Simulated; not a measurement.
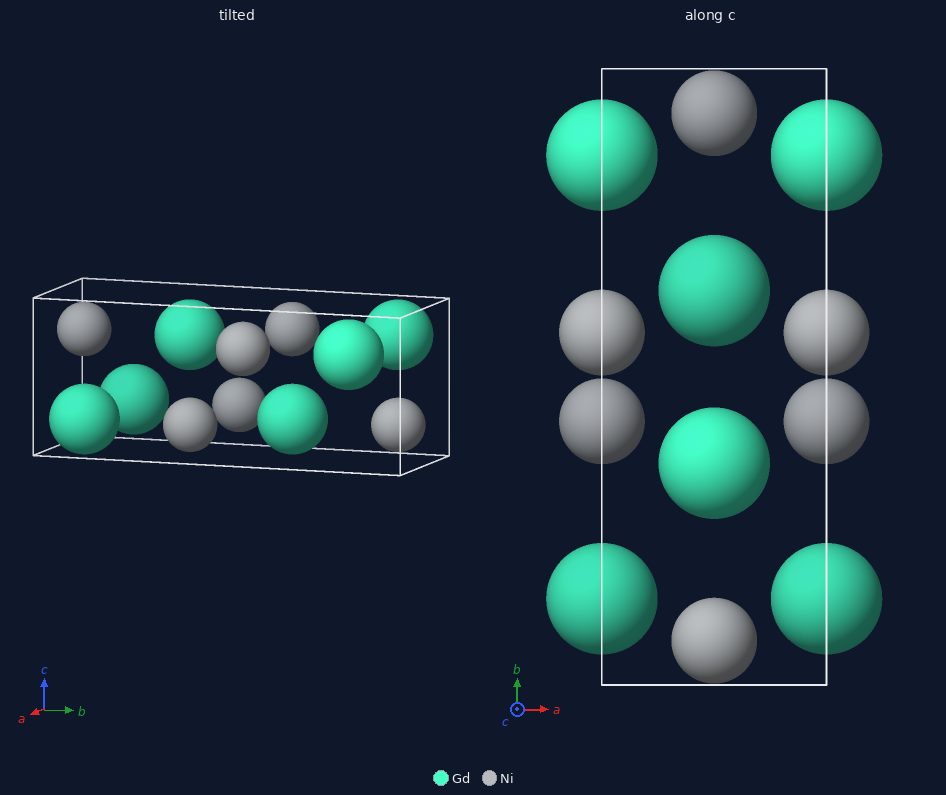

Shown here is a spheres-only view of the crystal, taken slightly off an axis and along the c axis. Thin lines show the conventional unit cell, with boundary atoms drawn in all their periodic places. Cell: a = 3.778 Å, b = 10.365 Å, c = 4.221 Å, α = 90.00°, β = 90.00°, γ = 90.00°.

What is this?

The material is GdNi. Space group Cmcm (No. 63), lattice base-centred orthorhombic. It has 8 atoms to the cell (4 Gd, 4 Ni). About every Gd there are seven Ni at about 2.9 to 3.0 Å. Each Ni atom is coordinated by seven Gd and two Ni (about 2.9 to 3.0 Å to Gd, 2.6 Å to Ni).

The structure comes from a structure as deposited in the Crystallography Open Database. Earlier steps of the study may have refined or changed the cell and positions. An electronic-structure calculation with the program was run on it.

A run of the calculation behind this (4 atoms in its input) took 20 s of wall time on 2 threads of Arm Neoverse V2, with a peak memory of 0.5 GiB. The host was shared with other jobs. The program was a development build.
